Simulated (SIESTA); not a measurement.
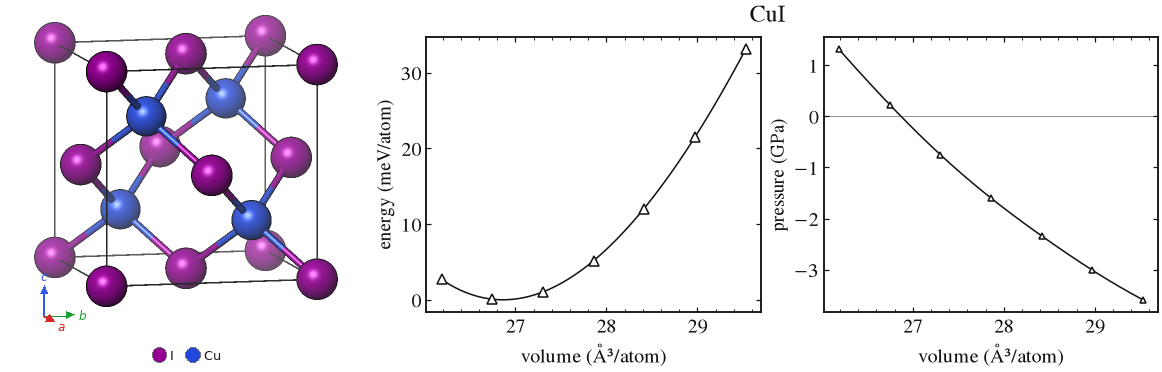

Method: DFT in numerical atomic orbitals with pseudopotentials, no spin polarisation; energies at scaled volumes of the given cell, shape and fractions fixed, counted from the fit's minimum, third-order Birch-Murnaghan fit (SIESTA 5.4.2). Level: PBEsol.

k mesh 8×8×8; occupations Fermi–Dirac; smearing width 0.05 eV; potentials PseudoDojo 0.4 standard, converted to PSML, two zetas on semicore shells; program settings basis DZP, mesh cutoff 800 Ry.

Cell as given: a = 4.287 Å, b = 4.287 Å, c = 4.287 Å, α = 60.00°, β = 60.00°, γ = 60.00°; 2 atoms.

Energy and pressure against volume for CuI, space group F-43m (No. 216). The conventional cell is drawn beside the plot.

A third-order Birch–Murnaghan fit gives V0 = 26.86 Å³/atom, B0 = 48.2 GPa and B′ = 4.9. The energy is 2.69 meV/atom at volume 26.19 Å³/atom and 33.07 meV/atom at 29.53 Å³/atom; the lowest computed point is at volume 26.75 Å³/atom (0.08 meV/atom), in a single well. The pressure falls from 1.31 GPa at volume 26.19 Å³/atom to −3.59 GPa at 29.53 Å³/atom, and changes sign near 26.88 Å³/atom.

Caveats: mulliken charges of long orbitals; short basis over semicore shells.

Timing: the PBEsol equation of state behind this (2 atoms in its input) took 2.6 min on one thread of Arm Neoverse V2. The host was shared, so the time is rough.
